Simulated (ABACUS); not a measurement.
**Run report: Sn, geometry relaxation (part 3 of 3)**

Continued. System: Sn (I4₁/amd, 2 atoms in the cell). Method: Kohn-Sham DFT of a periodic cell, r2SCAN, SG15 ONCV 1.2 PBE, no spin polarisation (ABACUS 3.10.1); cutoff 1360.57 eV, 7×7×7 k-mesh, fermi-dirac of 0.05 eV. The structure derives from a Materials Project entry.

Geometry of the input (Å; fractional positions):
```
-2.9401  2.9401  1.5993
2.9401  -2.9401  1.5993
2.9401  2.9401  -1.5993
Sn 0.0000  0.0000  0.0000
Sn 0.7500  0.2500  0.5000
```

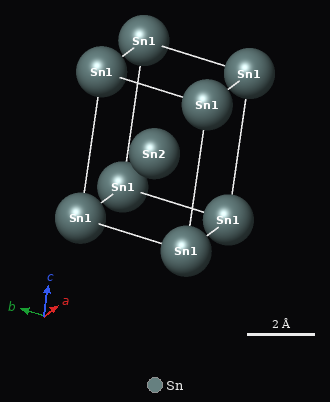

*The geometry at step 2 of the log (spheres-only view of the reduced cell, seen at an oblique angle; atoms are numbered from 1 in the order of the input).*

Output, continued:
```
------------------------------------------------------------------------------------------
 TOTAL-FORCE (eV/Angstrom)
------------------------------------------------------------------------------------------
                       Sn1         0.0000000000         0.0000000000         0.0000000000
                       Sn2         0.0000000000         0.0000000000         0.0000000000
------------------------------------------------------------------------------------------

----------------------------------------------------------------
 TOTAL-STRESS (KBAR)
----------------------------------------------------------------
        -0.1888170477         0.0000000000        -0.0000000000
         0.0000000000        -0.1888170477         0.0000000000
         0.0000000000         0.0000000000         4.2897629306
----------------------------------------------------------------
 TOTAL-PRESSURE: 1.304043 KBAR

 Largest gradient in force is 0.000000 eV/A.
 Threshold is 0.020000 eV/A.

 Largest gradient in stress is 4.289763 kbar.
 Threshold is 0.200000 kbar.

 Relaxation is not converged yet!
CARTESIAN COORDINATES ( UNIT =       1.889726124600 Bohr ).
    atom                   x                   y                   z     mag                  vx                  vy                  vz
tauc_Sn1            0.0000000000        0.0000000000        0.0000000000  0.0000        0.0000000000        0.0000000000        0.0000000000
tauc_Sn2            0.0000000000        2.9167575135        0.8018877829  0.0000        0.0000000000        0.0000000000        0.0000000000

                          Volume (Bohr^3) = 368.299251
                             Volume (A^3) = 54.576253

 Lattice vectors: (Cartesian coordinate: in unit of a_0)
            -2.916758           +2.916758           +1.603776
            +2.916758           -2.916758           +1.603776
            +2.916758           +2.916758           -1.603776
 Reciprocal vectors: (Cartesian coordinate: in unit of 2 pi/a_0)
            +0.000000           +0.171423           +0.311764
            +0.171423           +0.000000           +0.311764
            +0.171423           +0.171423           +0.000000

 -------------------------------------------
 STEP OF RELAXATION : 4
 -------------------------------------------

[... set-up of the moved cell ...]

 LCAO ALGORITHM --------------- ION=   4  ELEC=   1--------------------------------

 Density error is 0.000405022810
----------------------------------------------------------
     Energy           Rydberg                 eV
----------------------------------------------------------
 E_KohnSham     -239.8167640631      -3262.8744671799
 E_Harris       -239.8227413201      -3262.9557919338
 E_Fermi        0.9036263003         12.2944665462
----------------------------------------------------------

[... 4 further cycles ...]
 LCAO ALGORITHM --------------- ION=   4  ELEC=   6--------------------------------

 Density error is 0.000000069113
----------------------------------------------------------
     Energy           Rydberg                 eV
----------------------------------------------------------
 E_KohnSham     -239.8167803318      -3262.8746885262
 E_KS(sigma->0) -239.8164436276      -3262.8701074316
 E_Harris       -239.8167781700      -3262.8746591146
 E_band         -8.5879159143        -116.8445903788
 E_one_elec     -59.8050378288       -813.6892835769
 E_Hartree      44.9323322839        611.3357434902
 E_xc           -28.0086147693       -381.0767539491
 E_Ewald        -196.9347866093      -2679.4352323012
 E_entropy(-TS) -0.0006734082        -0.0091621892
 E_descf        0.0000000000         0.0000000000
 E_exx          0.0000000000         0.0000000000
 E_Fermi        0.9035793400         12.2938276185
----------------------------------------------------------

 charge density convergence is achieved
 final etot is -3262.87468852620 eV
 EFERMI = 12.29382761850 eV

 STATE ENERGY(eV) AND OCCUPATIONS    NSPIN == 1
[... levels at 40 further k points ...]

 correction force for each atom along direction 1 is -0.000001
 correction force for each atom along direction 2 is 0.000000
 correction force for each atom along direction 3 is -0.000000
------------------------------------------------------------------------------------------
 TOTAL-FORCE (eV/Angstrom)
------------------------------------------------------------------------------------------
                       Sn1         0.0000000000         0.0000000000         0.0000000000
                       Sn2         0.0000000000         0.0000000000         0.0000000000
------------------------------------------------------------------------------------------

----------------------------------------------------------------
 TOTAL-STRESS (KBAR)
----------------------------------------------------------------
         0.0113051526        -0.0000000000         0.0000000000
        -0.0000000000         0.0113051526         0.0000000000
         0.0000000000         0.0000000000         1.6190680911
----------------------------------------------------------------
 TOTAL-PRESSURE: 0.547226 KBAR

 Largest gradient in force is 0.000000 eV/A.
 Threshold is 0.020000 eV/A.

 Largest gradient in stress is 1.619068 kbar.
 Threshold is 0.200000 kbar.

 Relaxation is not converged yet!
CARTESIAN COORDINATES ( UNIT =       1.889726124600 Bohr ).
    atom                   x                   y                   z     mag                  vx                  vy                  vz
tauc_Sn1            0.0000000000        0.0000000000        0.0000000000  0.0000        0.0000000000        0.0000000000        0.0000000000
tauc_Sn2            0.0000000000        2.9152010924        0.8034935231  0.0000        0.0000000000        0.0000000000        0.0000000000

                          Volume (Bohr^3) = 368.643011
                             Volume (A^3) = 54.627193

 Lattice vectors: (Cartesian coordinate: in unit of a_0)
            -2.915201           +2.915201           +1.606987
            +2.915201           -2.915201           +1.606987
            +2.915201           +2.915201           -1.606987
 Reciprocal vectors: (Cartesian coordinate: in unit of 2 pi/a_0)
            +0.000000           +0.171515           +0.311141
            +0.171515           +0.000000           +0.311141
            +0.171515           +0.171515           +0.000000

 -------------------------------------------
 STEP OF RELAXATION : 5
 -------------------------------------------

[... set-up of the moved cell ...]

 LCAO ALGORITHM --------------- ION=   5  ELEC=   1--------------------------------

 Density error is 0.000084864420
----------------------------------------------------------
     Energy           Rydberg                 eV
----------------------------------------------------------
 E_KohnSham     -239.8167792744      -3262.8746741395
 E_Harris       -239.8205602731      -3262.9261172664
 E_Fermi        0.9023979515         12.2777540043
----------------------------------------------------------

[... 4 further cycles ...]
 LCAO ALGORITHM --------------- ION=   5  ELEC=   6--------------------------------

 Density error is 0.000000059169
----------------------------------------------------------
     Energy           Rydberg                 eV
----------------------------------------------------------
 E_KohnSham     -239.8167845224      -3262.8747455430
 E_KS(sigma->0) -239.8164479738      -3262.8701665648
 E_Harris       -239.8167829850      -3262.8747246256
 E_band         -8.6179964620        -117.2538572274
 E_one_elec     -59.9023823685       -815.0137239862
 E_Hartree      44.9652804247        611.7840259438
 E_xc           -28.0076169002       -381.0631772433
 E_Ewald        -196.8713925813      -2678.5727123009
 E_entropy(-TS) -0.0006730971        -0.0091579563
 E_descf        0.0000000000         0.0000000000
 E_exx          0.0000000000         0.0000000000
 E_Fermi        0.9023487884         12.2770851056
----------------------------------------------------------

 charge density convergence is achieved
 final etot is -3262.87474554300 eV
 EFERMI = 12.27708510562 eV

 STATE ENERGY(eV) AND OCCUPATIONS    NSPIN == 1
 1/40 kpoint (Cartesian) = 0.00000 0.00000 0.00000 (1580 pws)
       1      -9.173055       0.005831
       2      -9.041870       0.005831
       3      -9.018827       0.005831
       4      -8.982215       0.005831
       5      -8.822278       0.005831
       6      -8.822278       0.005831
       7      -8.810305       0.005831
       8      -8.810305       0.005831
       9      -8.708941       0.005831
      10      -8.591148       0.005831
      11       0.658991       0.005831
      12       8.404045       0.005831
      13      10.316739       0.005831
      14      10.316739       0.005831
      15      16.148608       0.000000
      16      19.163100       0.000000
      17      19.163100       0.000000
      18      19.320905       0.000000

 2/40 kpoint (Cartesian) = 0.02450 0.00000 -0.04445 (1586 pws)
       1      -9.158150       0.046647
       2      -9.002856       0.046647
       3      -9.002625       0.046647
       4      -8.937940       0.046647
       5      -8.849671       0.046647
       6      -8.838246       0.046647
       7      -8.817393       0.046647
       8      -8.815306       0.046647
       9      -8.717494       0.046647
      10      -8.605685       0.046647
      11       1.071787       0.046647
      12       8.001012       0.046647
      13      10.362545       0.046647
      14      11.480035       0.046647
      15      16.347133       0.000000
      16      16.873662       0.000000
      17      16.905163       0.000000
      18      18.277084       0.000000

 3/40 kpoint (Cartesian) = 0.04900 0.00000 -0.08890 (1581 pws)
       1      -9.121621       0.046647
       2      -8.967677       0.046647
       3      -8.948286       0.046647
       4      -8.918825       0.046647
       5      -8.893268       0.046647
       6      -8.845532       0.046647
       7      -8.813760       0.046647
       8      -8.775744       0.046647
       9      -8.740421       0.046647
      10      -8.637119       0.046647
      11       2.303303       0.046647
      12       7.775425       0.046647
      13      10.601041       0.046647
      14      12.126034       0.044479
      15      13.245219       0.000000
      16      14.351510       0.000000
      17      16.891824       0.000000
      18      16.929919       0.000000

 4/40 kpoint (Cartesian) = 0.07351 0.00000 -0.13335 (1563 pws)
       1      -9.088646       0.046647
       2      -8.976980       0.046647
       3      -8.963210       0.046647
       4      -8.928869       0.046647
       5      -8.893121       0.046647
       6      -8.870891       0.046647
       7      -8.766716       0.046647
       8      -8.738105       0.046647
       9      -8.701277       0.046647
      10      -8.664496       0.046647
      11       4.207003       0.046647
      12       7.185719       0.046647
      13       9.841763       0.046647
      14      10.999322       0.046647
      15      11.139259       0.046647
      16      15.376838       0.000000
      17      15.445387       0.000000
      18      17.023072       0.000000

 5/40 kpoint (Cartesian) = 0.02450 0.02450 -0.08890 (1580 pws)
       1      -9.134199       0.046647
       2      -8.975687       0.046647
       3      -8.946120       0.046647
       4      -8.893352       0.046647
       5      -8.874990       0.046647
       6      -8.862324       0.046647
       7      -8.843175       0.046647
       8      -8.778516       0.046647
       9      -8.731334       0.046647
      10      -8.623192       0.046647
      11       2.114456       0.046647
      12       8.222761       0.046647
      13      11.336618       0.046647
      14      12.246475       0.030248
      15      13.032695       0.000000
      16      13.335374       0.000000
      17      17.113015       0.000000
      18      17.272023       0.000000

 6/40 kpoint (Cartesian) = 0.02450 0.04900 -0.13335 (1573 pws)
       1      -9.105079       0.093294
       2      -8.970259       0.093294
       3      -8.941959       0.093294
       4      -8.927947       0.093294
       5      -8.886424       0.093294
       6      -8.882012       0.093294
       7      -8.785886       0.093294
       8      -8.757080       0.093294
       9      -8.690942       0.093294
      10      -8.645324       0.093294
      11       3.883275       0.093294
      12       7.829884       0.093294
      13       9.684035       0.093294
      14      10.700197       0.093294
      15      12.267090       0.051294
      16      14.070095       0.000000
      17      15.852697       0.000000
      18      17.034244       0.000000

[... levels at 34 further k points ...]

 correction force for each atom along direction 1 is -0.000000
 correction force for each atom along direction 2 is 0.000000
 correction force for each atom along direction 3 is -0.000000
------------------------------------------------------------------------------------------
 TOTAL-FORCE (eV/Angstrom)
------------------------------------------------------------------------------------------
                       Sn1         0.0000000000         0.0000000000         0.0000000000
                       Sn2         0.0000000000         0.0000000000         0.0000000000
------------------------------------------------------------------------------------------

----------------------------------------------------------------
 TOTAL-STRESS (KBAR)
----------------------------------------------------------------
         0.1344132281         0.0000000000         0.0000000000
         0.0000000000         0.1344132281         0.0000000000
         0.0000000000         0.0000000000         0.1078664137
----------------------------------------------------------------
 TOTAL-PRESSURE: 0.125564 KBAR

 Largest gradient in force is 0.000000 eV/A.
 Threshold is 0.020000 eV/A.

 Largest gradient in stress is 0.134413 kbar.
 Threshold is 0.200000 kbar.

 Relaxation is converged!

 --------------------------------------------
 !FINAL_ETOT_IS -3262.8747455430002447 eV
 --------------------------------------------
```

File mulliken.txt:
```
 4
CALCULATE THE MULLIkEN ANALYSIS FOR EACH ATOM
 Total charge:	28
Decomposed Mulliken populations
0                             Zeta of Sn              Spin 1
s                                      0              1.5510
s                                      1              0.0882
SUM OVER M+Zeta                                       1.6392

pz                                     0              0.7015
px                                     0              0.6954
py                                     0              0.7343
SUM OVER M                                            2.1312
pz                                     1             -0.0182
px                                     1             -0.0198
py                                     1             -0.0216
SUM OVER M                                           -0.0596
SUM OVER M+Zeta                                       2.0716

dz^2                                   0              2.0018
dxz                                    0              2.0013
dyz                                    0              2.0014
dx^2-y^2                               0              2.0018
dxy                                    0              2.0007
SUM OVER M                                           10.0071
dz^2                                   1              0.0769
dxz                                    1              0.0422
dyz                                    1              0.0422
dx^2-y^2                               1              0.0937
dxy                                    1              0.0269
SUM OVER M                                            0.2820
SUM OVER M+Zeta                                      10.2891

SUM OVER M+Zeta+L                                    14.0000

Total Charge on atom:                 Sn             14.0000


1                             Zeta of Sn              Spin 1
s                                      0              1.5510
s                                      1              0.0882
SUM OVER M+Zeta                                       1.6392

pz                                     0              0.7015
px                                     0              0.6953
py                                     0              0.7343
SUM OVER M                                            2.1312
pz                                     1             -0.0182
px                                     1             -0.0198
py                                     1             -0.0216
SUM OVER M                                           -0.0596
SUM OVER M+Zeta                                       2.0716

dz^2                                   0              2.0018
dxz                                    0              2.0013
dyz                                    0              2.0014
dx^2-y^2                               0              2.0018
dxy                                    0              2.0007
SUM OVER M                                           10.0071
dz^2                                   1              0.0769
dxz                                    1              0.0422
dyz                                    1              0.0422
dx^2-y^2                               1              0.0937
dxy                                    1              0.0269
SUM OVER M                                            0.2820
SUM OVER M+Zeta                                      10.2891

SUM OVER M+Zeta+L                                    14.0000

Total Charge on atom:                 Sn             14.0000
```

Trajectory as extended XYZ (Å, eV, eV/Å), 5 frames, from step=0 to step=4:
```
2
Lattice="-2.9401 2.9401 1.5993 2.9401 -2.9401 1.5993 2.9401 2.9401 -1.5993" Properties=species:S:1:pos:R:3:forces:R:3 step=0 energy=-3262.87189 pressure_GPa=-0.69
Sn    0.0000    0.0000    0.0000    0.0000   0.0000   0.0000
Sn    0.0000    2.9401    0.7997    0.0000   0.0000   0.0000
2
Lattice="-2.9151 2.9151 1.5980 2.9151 -2.9151 1.5980 2.9151 2.9151 -1.5980" Properties=species:S:1:pos:R:3:forces:R:3 step=1 energy=-3262.87422 pressure_GPa=0.31
Sn    0.0000    0.0000    0.0000    0.0000   0.0000   0.0000
Sn    0.0000    2.9151    0.7990    0.0000   0.0000   0.0000
2
Lattice="-2.9194 2.9194 1.5983 2.9194 -2.9194 1.5983 2.9194 2.9194 -1.5983" Properties=species:S:1:pos:R:3:forces:R:3 step=2 energy=-3262.87433 pressure_GPa=0.13
Sn    0.0000    0.0000    0.0000    0.0000   0.0000   0.0000
Sn    0.0000    2.9194    0.7991    0.0000   0.0000   0.0000
2
Lattice="-2.9168 2.9168 1.6038 2.9168 -2.9168 1.6038 2.9168 2.9168 -1.6038" Properties=species:S:1:pos:R:3:forces:R:3 step=3 energy=-3262.87469 pressure_GPa=0.05
Sn    0.0000    0.0000    0.0000    0.0000   0.0000   0.0000
Sn    0.0000    2.9168    0.8019    0.0000   0.0000   0.0000
2
Lattice="-2.9152 2.9152 1.6070 2.9152 -2.9152 1.6070 2.9152 2.9152 -1.6070" Properties=species:S:1:pos:R:3:forces:R:3 step=4 energy=-3262.87475 pressure_GPa=0.01
Sn    0.0000    0.0000    0.0000    0.0000   0.0000   0.0000
Sn    0.0000    2.9152    0.8035    0.0000   0.0000   0.0000
```

Summary:

| quantity | value |
| --- | --- |
| outcome | converged |
| space group (tolerance 0.01 Å) | I4₁/amd (141) |
| electrons treated | 28 |
| free energy | −3262.8747 eV |
| Fermi energy | 12.277 eV |
| pressure | 0.01 GPa |
| final volume | 54.63 Å³ |
| largest force (length of the vector) at the end | under 0.001 eV/Å |
| final cell | a = 4.425 Å, b = 4.425 Å, c = 4.425 Å, α = 97.58°, β = 97.58°, γ = 137.41° |
| hardware | 4 threads of AMD EPYC (Zen 3), 16 GiB of memory available, shared host |

Points of doubt noted for this run: home made orbitals.
